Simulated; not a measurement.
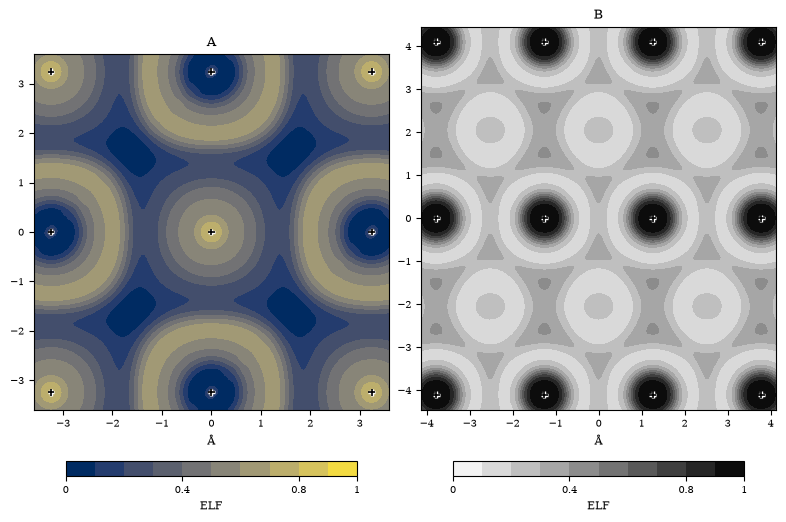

The ELF of 2 systems, each on a plane through atoms (crosses mark nuclei in the plane).

All numbers below come from an electronic-structure code, Kohn-Sham DFT of a periodic cell, r2SCAN, built-in PAW.

System 1: Co, the (010) plane of the conventional cell. Space group P6₃/mmc; a cell that goes back to a database of computed crystals (as listed there, or changed since), not necessarily the ambient phase; computed pressure about −12 GPa in this cell; spin-polarised.

```xyz
2
Lattice="2.5205 0.0000 0.0000 -1.2602 2.1828 0.0000 0.0000 0.0000 4.1000" Properties=species:S:1:pos:R:3 pbc="T T T"
Co    1.2603    0.7276    3.0750
Co    0.0000    1.4552    1.0250
```

System 2: HgTe, the (010) plane of the conventional cell. Space group Fm-3m; computed pressure about −6 GPa in this cell.

```
Hg Te
1.0
     6.48474    0.00000    0.00000
     0.00000    6.48474    0.00000
     0.00000    0.00000    6.48474
Hg Te
4 4
Direct
  0.00000 0.00000 0.00000
  0.50000 0.50000 0.00000
  0.50000 0.00000 0.50000
  0.00000 0.50000 0.50000
  0.50000 0.00000 0.00000
  0.00000 0.50000 0.00000
  0.00000 0.00000 0.50000
  0.50000 0.50000 0.50000
```

Which map belongs to which system?

Answer. Panel A is system 2, HgTe: the plane holds Hg and Te. Hg–Te (3.24 Å): the ELF peaks at about 0.65 in the valence shell of Te, 1.3 Å from its nucleus, and drops to about 0.20 between the two atoms. Panel B is system 1, Co: the plane holds Co. Co–Co (2.52 Å): the ELF is about 0.30 at the midpoint; no localised pair shows between them.

Run times: of two timed runs behind this (r2SCAN single point; inputs of 2 atoms), the shorter took 1.2 s of wall time and the longer 15 s, on 1 to 2 threads of AMD EPYC 9B45 (Zen 5) or Intel Xeon at 2.3 GHz. Launch command of the longer: `dft run input.yaml --threads 1 --pin off --max-ram 3584MiB --backend cpu --events-out ev --progress --plain --runs-dir out`. The hosts were shared with other jobs. The program was a development build.
